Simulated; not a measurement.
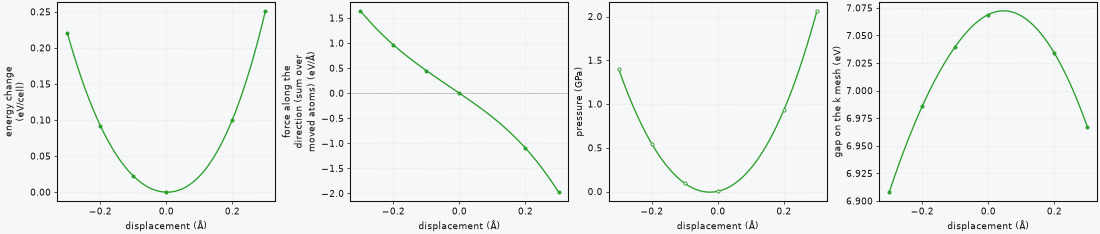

Plotted: energy change, force along the direction (sum over moved atoms), pressure and gap on the k mesh against displacement for CaF₂, space group Pmc2_1 (No. 26).

Starting cell:
```yaml
crystal:
  lattice:
    - [3.47266, 0.00000, 0.00000]
    - [0.00000, 4.12569, 0.00000]
    - [0.00000, 0.00000, 5.89498]
  atoms:
    - { symbol: Ca, position: [0.00000, 0.14445, 0.70230] }
    - { symbol: Ca, position: [0.00000, 0.85555, 0.20230] }
    - { symbol: F, position: [0.50000, 0.08983, 0.97976] }
    - { symbol: F, position: [0.00000, 0.63293, 0.85095] }
    - { symbol: F, position: [0.00000, 0.36707, 0.35095] }
    - { symbol: F, position: [0.50000, 0.91017, 0.47976] }
```

How it was computed, with an electronic-structure code: one atom of a crystal moved along a line, all else fixed, by plane-wave density functional theory with PAW datasets, free energies less that of the undisturbed cell, pressure positive in compression; scalar-relativistic. Level: r2SCAN, no spin polarisation.

- wave cutoff: 500 eV
- k mesh: 8×6×4
- occupations: Gaussian
- smearing width: 0.05 eV
- k shift: (0, 0, 0) (mesh steps)
- start: relaxed
- moved atom: 3
- direction: (−0.7292, −0.4059, 0.5509) (Cartesian unit vector)

Is the starting structure at a minimum along this coordinate?

Answer. Yes: the energy rises on both sides of the starting structure, which is therefore a minimum along this path.

How does the force along the direction (sum over moved atoms) vary with displacement?

Answer. It falls from 1.64 eV/Å at displacement −0.3 Å to −1.97 eV/Å at 0.3 Å, and changes sign near 0.0 Å.

Read off the course of the pressure.

Answer. It goes from 1.395 GPa at displacement −0.3 Å to 2.065 GPa at 0.3 Å, not monotonically, with a low of 0.003 GPa at 0.0 Å.

What happens to the gap?

Answer. It stays open and runs from 6.908 eV at displacement −0.3 Å to 6.967 eV at 0.3 Å, with its largest value, 7.069 eV, at 0.0 Å.

Timing: 6 of the runs behind this (r2SCAN single point; inputs of 6 atoms) took 25 to 48 s of wall time each (median 36 s), on one thread of Intel Xeon Platinum 8488C (Sapphire Rapids). Launch command: `dft run input.yaml --threads 1 --pin off --max-ram 2560MiB --backend cpu --events-out ev --progress --plain --runs-dir out`. The hosts were shared, and the program was a development build.
